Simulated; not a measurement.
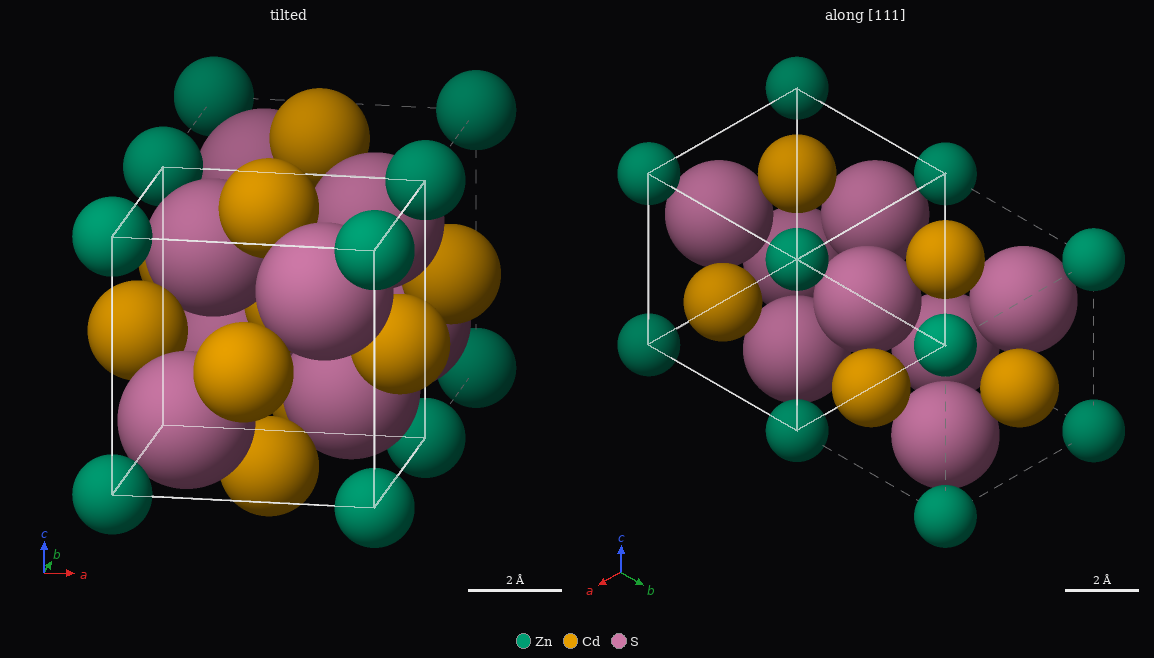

Space-filling model, viewed slightly off an axis and along [111]. A 1×2×1 array of cells is drawn; the unit cell has the solid edges. Cell: a = 5.799 Å, b = 5.808 Å, c = 5.804 Å, α = 90.00°, β = 90.00°, γ = 90.00°.

Write a short crystallographic description.

- The material is ZnCd₃S₄.
- Within 0.01 Å the space group is P-43m (No. 215), primitive cubic.
- Atoms per cell: 8 (1 Zn, 3 Cd, 4 S).
- The neighbours of Zn are four S in a tetrahedral arrangement at about 2.4 Å. The Cd atoms are each bonded to four S in a tetrahedral arrangement at about 2.6 Å. The neighbours of S are three Cd and one Zn in a distorted tetrahedral arrangement (about 2.6 Å to Cd, 2.4 Å to Zn).

The cell started as a structure listed in the Materials Project. A relaxation with the program, DFT PBE, scalar-relativistic, plane waves, PAW gave the geometry drawn.

Timing: the PBE cell relaxation behind this (8 atoms in its input) needed 9 min of wall time on 2 threads of Arm Neoverse V2, with a peak memory of 1.1 GiB. The host was shared with other jobs. The program was a development build.
